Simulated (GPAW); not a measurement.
System: CdSe (space group P6_3mc).

How it was computed, with GPAW 26.7.0: PAW DFT in plane waves, on a grid or in atomic orbitals, no spin polarisation; energies at scaled volumes of the given cell, shape and fractions fixed, counted from the fit's minimum, third-order Birch-Murnaghan fit. All runs: no spin polarisation.

occupations Fermi–Dirac; smearing width 0.05 eV; potentials PAW data sets made by gpaw setup for the functional; wave cutoff 600 eV.

Settings that differ: PBEsol: k mesh 7×7×4; PBE: k mesh 5×5×3.

Predict the pressure against volume, with one curve for each functional. The cases: PBEsol; PBE.

The fitted equilibrium volumes, smallest first, are PBEsol 28.094, PBE 29.700 Å³/atom. The fitted bulk moduli, smallest first, are PBE 45.0, PBEsol 52.3 GPa. For PBEsol, the pressure falls from 3.71 GPa at volume 26.42 Å³/atom to −2.68 GPa at 29.79 Å³/atom, and changes sign near 28.09 Å³/atom. For PBE, the pressure falls from 6.92 GPa at volume 26.42 Å³/atom to −0.14 GPa at 29.79 Å³/atom, and changes sign near 29.70 Å³/atom.

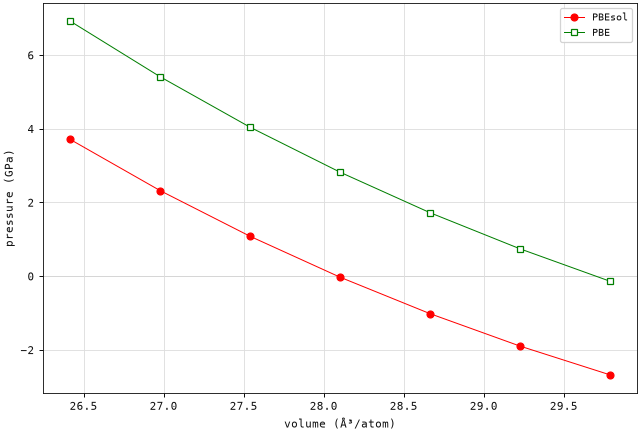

Note: the fit and the printed pressures may not fully agree, or the minimum may lie near the end of the range (PBE); the atomic fractions, and in a volume scan the shape, are frozen while scaling, which makes layered, chain and framework solids too stiff.

Wall time of the runs with 4 atoms in the input: PBEsol equation of state, 56 s on 4 MPI ranks of Intel Xeon 6975P-C (Granite Rapids); PBE equation of state, 2.7 min on one thread of Intel Xeon Platinum 8259CL (Skylake/Cascade Lake). The times give a sense of scale, and aren't a controlled comparison. The hosts were shared, so the times are rough.
